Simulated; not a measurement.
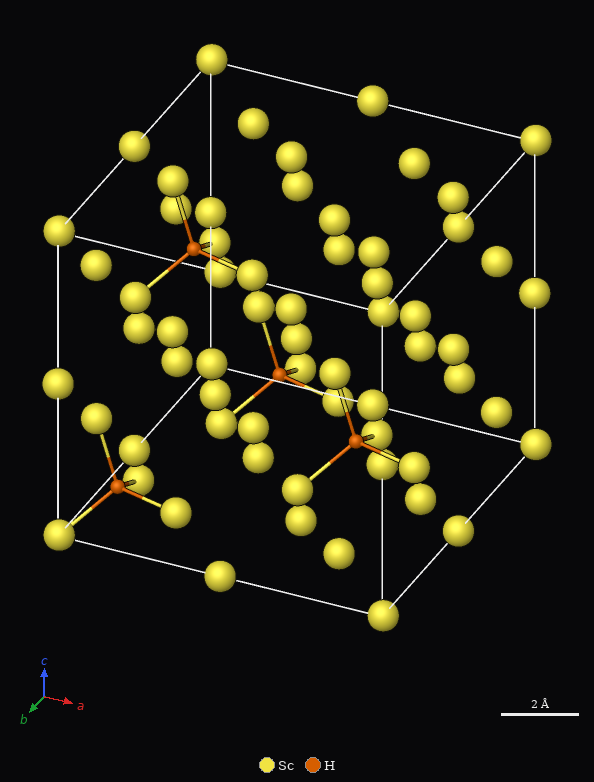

Figure 1. The structure as given in the input (ball-and-stick view of the cell 4 times as large as that of the calculation, set on its symmetry axes, seen at an oblique angle; bonded neighbours outside the cell are drawn too). An atom can appear more than once, as a periodic image.

Geometry relaxation, with input and output: Sc8H

System: Sc8H (F-43m, 9 atoms in the cell).
Method: DFT r2SCAN, scalar-relativistic, plane waves, PAW, no spin polarisation.

The structure derives from an entry of the Crystallography Open Database. It belongs to a series of runs on one base structure; here: 1 H put on empty site 2 of 8 host cells, relaxed.

## The program's output
```
Engine: dft, x86_64-unknown-linux-gnu
Pseudopotentials: kind: paw
Pseudopotential: Sc, paw, valence charge 11, recommended cutoff 500 eV (meta_gga), Sc.paw
Pseudopotential: H, paw, valence charge 1, recommended cutoff 500 eV (meta_gga), H.paw
Functional definition: r2SCAN
  parameter k0 = 0.174
  parameter k1 = 0.065
  parameter a1 = 4.9479
  exchange = r2scan_x(k0 = k0, k1 = k1, a1 = a1)
  correlation = r2scan_c
Crystal: 9 atoms, lattice volume = 204.138 Å³
Basis set: ecut = 500 eV, 5065 PW (Γ), exchange–correlation on 200×200×200 points (64 copies of the dense FFT grid, shifted against one another)
Bands: 54, of which v1, the nominal top of the filled ones, is band 45 counted from 1 (44 counted from 0)
Symmetry: 24 space group operations
Space group: F-43m (ITA 216), of the structure as read, at distance tolerance 5.9e-5 Å
k-points: 16 of 216 (time reversal used)
Non-local potential: Sc, projectors of the file, l = 0: 3, l = 1: 2, l = 2: 3, l = 3: 1
Non-local potential: H, projectors of the file, l = 0: 2, l = 1: 1
PAW form: soft (Blöchl's): semilocal exchange-correlation on the pseudo side does not see the compensation charge
PAW frozen core: Sc, regenerated for the run's functional (the file was generated under x = pbe(κ = 0.804, μ = 0.2195149727645171), c = pbe(β = 0.06672455060314922))
PAW one-centre angular grid: Sc, 590 points (default); XC on 160 Gauss nodes
PAW one-centre angular grid: H, 302 points (default); XC on 160 Gauss nodes
Initial density: superposition of atomic densities (neutral atoms: chi_scale 0, normalization atom), corrected by the library's trained network
Initial wavefunctions: pseudopotential atomic-orbital guess
Functional: x = r2scan, c = r2scan; τ floored in thin density (d = 2e-4 eV/Å³)
SCF iter   1: F=—  HF=-17141.124670 eV  |F-HF|=—  |Δ(HF+E_count)|=         —  Δρ=1.23e-2  dr2=3.75e-1  dr2_τ=2.57e-2  ethr=1.77e-3  ⟨swp⟩=6.6  Hψ=3405  notcnv=0
preconditioner: auto → Kerker (q_TF=auto, 2.376 Å⁻¹)  [metal: Δε(μ)=0.006 eV  Ē_g=2.556 eV  σ=0.100 eV  W_gap=0.03  n_scr=58 (ndim 8)  ℏωp=13.0 eV  f_vac=0.000  D(μ)=13.33/eV (n_scr^D=136)]
SCF iter   2: F=—  HF=-17141.211697 eV  |F-HF|=—  |Δ(HF+E_count)|=   8.70e-2  Δρ=5.69e-3  dr2=8.31e-2  dr2_τ=2.42e-3  ethr=4.21e-4  ⟨swp⟩=4.5  Hψ=1995  notcnv=0  defer=23
SCF iter   3: F=—  HF=-17141.196081 eV  |F-HF|=—  |Δ(HF+E_count)|=   1.56e-2  Δρ=1.79e-3  dr2=1.14e-2  dr2_τ=8.16e-4  ethr=9.34e-5  ⟨swp⟩=3.1  Hψ=1686  notcnv=0  defer=25
SCF iter   4: F=—  HF=-17141.196844 eV  |F-HF|=—  |Δ(HF+E_count)|=   7.63e-4  Δρ=8.88e-4  dr2=2.79e-3  dr2_τ=1.78e-4  ethr=1.28e-5  ⟨swp⟩=2.0  Hψ=1000  notcnv=0  defer=25
SCF iter   5: F=—  HF=-17141.196906 eV  |F-HF|=—  |Δ(HF+E_count)|=   6.15e-5  Δρ=2.60e-4  dr2=1.67e-4  dr2_τ=3.22e-6  ethr=3.13e-6  ⟨swp⟩=2.0  Hψ=1034  notcnv=0  defer=25
SCF iter   6: F=—  HF=-17141.196932 eV  |F-HF|=—  |Δ(HF+E_count)|=   2.65e-5  Δρ=5.08e-5  dr2=7.50e-6  dr2_τ=1.40e-7  ethr=1.88e-7  ⟨swp⟩=2.1  Hψ=981  notcnv=0  defer=25
SCF iter   7: F=—  HF=-17141.196751 eV  |F-HF|=—  |Δ(HF+E_count)|=   1.81e-4  Δρ=1.17e-5  dr2=3.93e-7  dr2_τ=1.87e-8  ethr=8.43e-9  ⟨swp⟩=2.1  Hψ=1067  notcnv=0  defer=24
SCF iter   8: F=-17141.196751 eV  HF=-17141.196751 eV  |F-HF|=5.93e-9  |Δ(HF+E_count)|=   2.88e-8  Δρ=2.98e-6  dr2=2.48e-8  dr2_τ=6.88e-10  ethr=1.12e-10  ⟨swp⟩=9.9  Hψ=3091  notcnv=0
SCF 1 converged in 8 iterations: F = -17141.196751 eV  dr2 = 2.48e-8
  greatest PAW one-centre occupation: 0.998 electrons in one spin orbital (limit 2), on the Sc atom at site 3 (counted from 0), in its partial waves of l = 0
relax step   1: F+E_penalty+E_count = -17141.19675053 eV  Δ(F+E_penalty+E_count) = +0.000e0 eV  max|allowed force component| = 2.195e-2 eV/Å  Δτ_max = 0.0000 Å  P = -0.021 GPa  Ω = 204.138 Å³  (8 SCF iters, dr2 threshold 1.00e-7 eV, accepted)
Initial density: handed on by an earlier stage of this run
Initial wavefunctions: pseudopotential atomic-orbital guess (no wavefunctions were taken with the density)
iter 1 solved again at ethr=1.04e-6 eV; its pass at ethr=3.10e-3 eV (dr2=9.26e-4 eV) is discarded
SCF iter   1: F=—  HF=-17141.196927 eV  |F-HF|=—  |Δ(HF+E_count)|=         —  Δρ=3.31e-6  dr2=3.04e-8  dr2_τ=7.72e-10  ethr=1.04e-6  ⟨swp⟩=3.3  Hψ=5530  notcnv=0
eigensolver tolerance schedule: the retry pair's looser diagonalisation over-reported the residual by 30493.54 of it (diagonalisation noise at an unbounded share of the residual, at the tolerance the schedule requests for it); recorded, not acted on — ethr = c·dr2/N_el stays at c = 1.0e-1
preconditioner: auto → Kerker (q_TF=auto, 2.376 Å⁻¹)  [metal: Δε(μ)=0.008 eV  Ē_g=2.480 eV  σ=0.100 eV  W_gap=0.04  n_scr=58 (ndim 8)  ℏωp=13.0 eV  f_vac=0.000  D(μ)=14.09/eV (n_scr^D=168)]
SCF iter   2: F=—  HF=-17141.196751 eV  |F-HF|=—  |Δ(HF+E_count)|=   1.76e-4  Δρ=1.87e-6  dr2=1.03e-8  dr2_τ=2.81e-10  ethr=3.41e-11  ⟨swp⟩=3.1  Hψ=1727  notcnv=0
SCF iter   3: F=—  HF=-17141.196751 eV  |F-HF|=—  |Δ(HF+E_count)|=   1.72e-9  Δρ=1.14e-6  dr2=5.55e-9  dr2_τ=2.42e-10  ethr=1.16e-11  ⟨swp⟩=2.0  Hψ=1071  notcnv=0
SCF iter   4: F=-17141.196751 eV  HF=-17141.196751 eV  |F-HF|=8.00e-11  |Δ(HF+E_count)|=  1.64e-10  Δρ=2.94e-7  dr2=3.11e-10  dr2_τ=1.58e-11  ethr=1.00e-12  ⟨swp⟩=3.8  Hψ=2942  notcnv=0
SCF 2 converged in 4 iterations: F = -17141.196751 eV  dr2 = 3.11e-10
  greatest PAW one-centre occupation: 0.998 electrons in one spin orbital (limit 2), on the Sc atom at site 7 (counted from 0), in its partial waves of l = 0
relax step   2: F+E_penalty+E_count = -17141.19675054 eV  Δ(F+E_penalty+E_count) = -8.076e-9 eV  max|allowed force component| = 2.194e-2 eV/Å  Δτ_max = 0.0000 Å  P = -0.021 GPa  Ω = 204.138 Å³  stress off target by 2.06e-2 GPa  SCF on the basis re-selected at this cell (its energy is not comparable with the rows above)  (4 SCF iters)
```

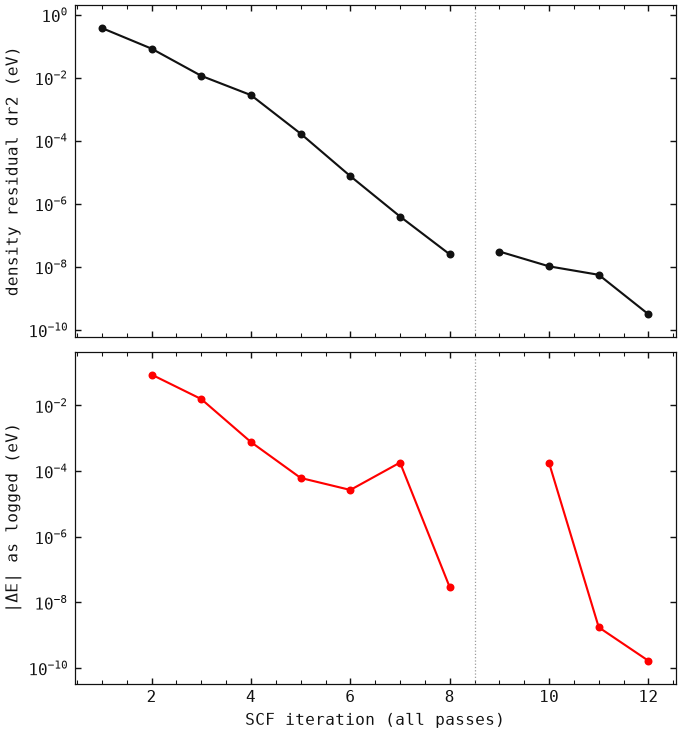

Figure 2. Convergence of the self-consistent field: density residual dr2 and size of the energy change against the SCF iteration. The dotted lines part the SCF passes of the relaxation: geometry steps, rejected trials and re-solves on a re-selected basis. The passes take 8 and 4 iterations.

```
basis re-selected at this cell: Δ(F+E_penalty+E_count) = -8.076e-9 eV, ΔP = +0.000 GPa vs the last step (what re-selecting the basis moved, of the pressure what is left beyond the Pulay correction that the steps carried, after the strain that the cell walked since its last selection, with what the two solves' SCF thresholds leave and, on support functions, any second-order correction that the steps lacked; it is no measure of the basis error at this ecutwfc). This SCF's stress stands 2.06e-2 GPa from its target on what of the cell is left free (relax.cell.stress_tol is 1.20e-1 GPa) and its largest allowed force component is 2.19e-2 eV/Å (relax.f_tol is 2.50e-2 eV/Å): within both
SCF converged after 4 iterations
Free energy (F): -17141.196751 eV
Harris-Foulkes:  -17141.196751 eV  (|F-HF|=8.00e-11)
Internal energy: -17141.126303 eV  (E = F + TS)
E sigma→0 (E₀):  -17141.161527 eV
Entropy (-TS):   -0.070447 eV (-7.827 meV/atom)
Fermi energy:    9.012453 eV
--- Per-component energies (eV) ---
  E_band       = -1473.517802
  E_kinetic    = 2093.572655
  E_local      = -6829.813716  (includes V_loc(G=0)·N_el)
  E_nonlocal   = 654.111429
  E_hartree    = 2322.888110
  E_xc         = -808.215633
  E_vxc        = -1142.108789  (∫ρ·V_xc dr)
  E_paw        = -7711.210957  (= ΣΔE_a)
  E_vpaw       = -970.122093  (= ΣTr[D̂ρ^β])
  E_aug_tail   = -0.000436  (compensation charges beyond the density's cutoff)
  E_vtau       = 75.067355  (kinetic-family band-sum trace: ∫τ·v_τ [+ j·A + Jᵃ·Aᵃ] dr)
  E_ewald      = -6860.549821
  E_core_change = -1.907935  (= ΣΔE_core)
  E_smearing   = -0.070447  (= −TS)
  E_closure    = 0.000000  (closes the sum)
  Σ components = -17141.196751   (vs F -17141.196751, Δ=0.00e0)
--- Forces (eV/Å), atoms counted from 1 ---
  atom   1  Sc     0.00500615     0.00500615     0.00500615
  atom   2  Sc    -0.00500615    -0.00500615     0.00500615
  atom   3  Sc    -0.00500615     0.00500615    -0.00500615
  atom   4  Sc     0.02194375    -0.02194375    -0.02194375
  atom   5  Sc     0.00500615    -0.00500615    -0.00500615
  atom   6  Sc    -0.02194375     0.02194375    -0.02194375
  atom   7  Sc    -0.02194375    -0.02194375     0.02194375
  atom   8  Sc     0.02194375     0.02194375     0.02194375
  atom   9  H      0.00000000    -0.00000000     0.00000000
  max |Σ_I F_I| component: 5.85e-17 eV/Å
--- Stress (GPa, compression-positive) ---
       -0.020612       0.000000      -0.000000
        0.000000      -0.020612       0.000000
       -0.000000       0.000000      -0.020612
  P = ⅓ Tr σ = -0.0206 GPa (-0.206 kbar)
--- Band table (eV; the first three rows and the last of 16) ---
  k-point 0: bands = ["-42.6869", "-42.6351", "-42.6351", "-42.6351", "-42.6297", "-42.6089", "-42.6089", "-42.6089", "-20.5462", "-20.4729", "-20.4729", "-20.4729", "-20.4702", "-20.4446", "-20.4446", "-20.2579", "-20.2579", "-20.2579", "-20.2339", "-20.2339", "-20.2339", "-20.1792", "-20.1792", "-20.1792", "-20.1525", "-20.1525", "-20.1505", "-20.1505", "-20.1505", "-20.1121", "-20.1121", "-20.1121", "2.2936", "4.5876", "7.2299", "7.2299", "7.2299", "7.4790", "7.4790", "7.4790", "7.8564", "8.4825", "8.4825", "8.7502", "8.9848", "8.9848", "8.9848", "10.1756", "10.5341", "10.5341", "10.5341", "10.6151", "10.6151", "10.6589"]
  k-point 1: bands = ["-42.6835", "-42.6379", "-42.6344", "-42.6344", "-42.6290", "-42.6103", "-42.6097", "-42.6097", "-20.5329", "-20.4623", "-20.4623", "-20.4592", "-20.4513", "-20.4329", "-20.4329", "-20.2670", "-20.2583", "-20.2583", "-20.2368", "-20.2368", "-20.2288", "-20.1943", "-20.1833", "-20.1833", "-20.1652", "-20.1652", "-20.1558", "-20.1510", "-20.1510", "-20.1365", "-20.1151", "-20.1151", "2.3836", "4.6491", "6.9337", "7.3217", "7.3217", "7.5163", "7.5262", "7.5262", "7.9029", "8.5497", "8.5497", "8.7613", "8.9193", "8.9193", "9.0836", "9.9934", "10.4175", "10.4780", "10.4780", "10.5325", "10.5325", "10.5931"]
  k-point 2: bands = ["-42.6746", "-42.6463", "-42.6328", "-42.6328", "-42.6265", "-42.6134", "-42.6112", "-42.6112", "-20.5031", "-20.4350", "-20.4350", "-20.4328", "-20.4088", "-20.4088", "-20.3921", "-20.2849", "-20.2673", "-20.2673", "-20.2320", "-20.2293", "-20.2293", "-20.2151", "-20.2091", "-20.2091", "-20.2011", "-20.1880", "-20.1880", "-20.1696", "-20.1462", "-20.1462", "-20.1233", "-20.1233", "2.5811", "4.8328", "6.2764", "7.5323", "7.5323", "7.6173", "7.6415", "7.6415", "8.0547", "8.6934", "8.6934", "8.7474", "8.7928", "8.7928", "9.3375", "9.7464", "10.0535", "10.0535", "10.0825", "10.2092", "10.2092", "10.2530"]
  k-point 15: bands = ["-42.6580", "-42.6483", "-42.6389", "-42.6385", "-42.6233", "-42.6226", "-42.6100", "-42.6097", "-20.4452", "-20.3850", "-20.3717", "-20.3605", "-20.3503", "-20.3480", "-20.3421", "-20.3291", "-20.3181", "-20.3105", "-20.3006", "-20.2987", "-20.2428", "-20.2330", "-20.2203", "-20.2156", "-20.1994", "-20.1958", "-20.1809", "-20.1800", "-20.1635", "-20.1630", "-20.1525", "-20.1492", "2.7965", "5.6425", "5.9159", "6.1934", "6.9558", "7.8373", "8.0658", "8.3349", "8.4570", "9.0781", "9.1272", "9.2473", "9.2756", "9.2810", "9.3093", "9.3380", "9.4066", "9.4365", "9.4483", "9.4906", "10.1960", "10.3014"]
--- Relaxed structure (1 steps of the walk, 1 accepted, 1 SCFs on fresh bases) ---
  F+E_penalty+E_count = -17141.19675054 eV   max|allowed force component| = 2.194e-2 eV/Å   (the final SCF, on the basis selected at the relaxed cell)
  cell:  # Å, volume = 204.1377 Å³
    - [0.0, 4.6733801347, 4.6733801347]
    - [4.6733801347, 0.0, 4.6733801347]
    - [4.6733801347, 4.6733801347, 0.0]
  atoms:
    - { symbol: Sc, position: [0.002528060575000005, 0.002528060575000005, 0.002528060575000005] }
    - { symbol: Sc, position: [0.002528060575000005, 0.002528060575000005, 0.4924158182750001] }
    - { symbol: Sc, position: [0.0025280605750000185, 0.49241581827500003, 0.0025280605750000185] }
    - { symbol: Sc, position: [-0.0006626742000001018, 0.5002208914000001, 0.5002208914000001] }
    - { symbol: Sc, position: [0.49241581827500003, 0.0025280605750000185, 0.0025280605750000185] }
    - { symbol: Sc, position: [0.5002208914000001, -0.0006626742000001018, 0.5002208914000001] }
    - { symbol: Sc, position: [0.5002208914000001, 0.5002208914000001, -0.0006626742000001018] }
    - { symbol: Sc, position: [0.5002208914000001, 0.5002208914000001, 0.5002208914000001] }
    - { symbol: H, position: [0.125, 0.125, 0.125] }
```

## Trajectory as extended XYZ (Å, eV, eV/Å), 2 frames, from step=1 to step=2
```
9
Lattice="0.0000 4.6734 4.6734 4.6734 0.0000 4.6734 4.6734 4.6734 0.0000" Properties=species:S:1:pos:R:3:forces:R:3 step=1 energy=-17141.19675 pressure_GPa=-0.02
Sc    0.0236    0.0236    0.0236    0.0050   0.0050   0.0050
Sc    2.3131    2.3131    0.0236   -0.0050  -0.0050   0.0050
Sc    2.3131    0.0236    2.3131   -0.0050   0.0050  -0.0050
Sc    4.6754    2.3346    2.3346    0.0219  -0.0219  -0.0219
Sc    0.0236    2.3131    2.3131    0.0050  -0.0050  -0.0050
Sc    2.3346    4.6754    2.3346   -0.0219   0.0219  -0.0219
Sc    2.3346    2.3346    4.6754   -0.0219  -0.0219   0.0219
Sc    4.6754    4.6754    4.6754    0.0219   0.0219   0.0219
H     1.1683    1.1683    1.1683    0.0000   0.0000   0.0000
9
Lattice="0.0000 4.6734 4.6734 4.6734 0.0000 4.6734 4.6734 4.6734 0.0000" Properties=species:S:1:pos:R:3:forces:R:3 step=2 energy=-17141.19675 pressure_GPa=-0.02
Sc    0.0236    0.0236    0.0236    0.0050   0.0050   0.0050
Sc    2.3131    2.3131    0.0236   -0.0050  -0.0050   0.0050
Sc    2.3131    0.0236    2.3131   -0.0050   0.0050  -0.0050
Sc    4.6754    2.3346    2.3346    0.0219  -0.0219  -0.0219
Sc    0.0236    2.3131    2.3131    0.0050  -0.0050  -0.0050
Sc    2.3346    4.6754    2.3346   -0.0219   0.0219  -0.0219
Sc    2.3346    2.3346    4.6754   -0.0219  -0.0219   0.0219
Sc    4.6754    4.6754    4.6754    0.0219   0.0219   0.0219
H     1.1683    1.1683    1.1683    0.0000   0.0000   0.0000
```

This output came from the following input.

## The input
```yaml
crystal:
  lattice:
    - [0.0, 4.6733801347, 4.6733801347]
    - [4.6733801347, 0.0, 4.6733801347]
    - [4.6733801347, 4.6733801347, 0.0]
  atoms:
    - { symbol: Sc, position: [0.0025280606, 0.0025280606, 0.0025280606] }
    - { symbol: Sc, position: [0.0025280606, 0.0025280606, 0.4924158183] }
    - { symbol: Sc, position: [0.0025280606, 0.4924158183, 0.0025280606] }
    - { symbol: Sc, position: [-0.0006626742, 0.5002208914, 0.5002208914] }
    - { symbol: Sc, position: [0.4924158183, 0.0025280606, 0.0025280606] }
    - { symbol: Sc, position: [0.5002208914, -0.0006626742, 0.5002208914] }
    - { symbol: Sc, position: [0.5002208914, 0.5002208914, -0.0006626742] }
    - { symbol: Sc, position: [0.5002208914, 0.5002208914, 0.5002208914] }
    - { symbol: H, position: [0.125, 0.125, 0.125] }
basis:
  ecutwfc: 500
kpoints:
  mp_grid: { grid: [6, 6, 6] }
hamiltonian:
  xc: r2scan
scf:
  occupations: { method: gaussian, width: 0.1 }
output:
  forces: true
  stress: true
  eigenvalues: true
relax:
  adjacent_minimum: "off"
  f_tol: 0.025
  max_steps: 70
  cell: { stress_tol: 0.12 }
```

Launched with:
```bash
dft run input.yaml --threads 2 --pin off --max-ram 5120MiB --backend cpu --events-out ev --progress --plain --runs-dir out
```

## Results in brief

```tsv
quantity	value
outcome	converged
space group (tolerance 0.01 Å)	F-43m (216)
electrons treated	89
free energy	−17141.1968 eV
Fermi energy	9.012 eV
gap on the k-point mesh	none (metallic)
pressure	−0.02 GPa
final volume	204.14 Å³
largest force (length of the vector) at the end	0.038 eV/Å
final cell	a = 6.609 Å, b = 6.609 Å, c = 6.609 Å, α = 60.00°, β = 60.00°, γ = 60.00°
hardware	2 threads of Intel Xeon @ 2.50GHz (Skylake/Cascade Lake), 189 GiB of memory available, shared host
wall time	63 s (CPU time 2 min)
peak memory	1 GiB
```
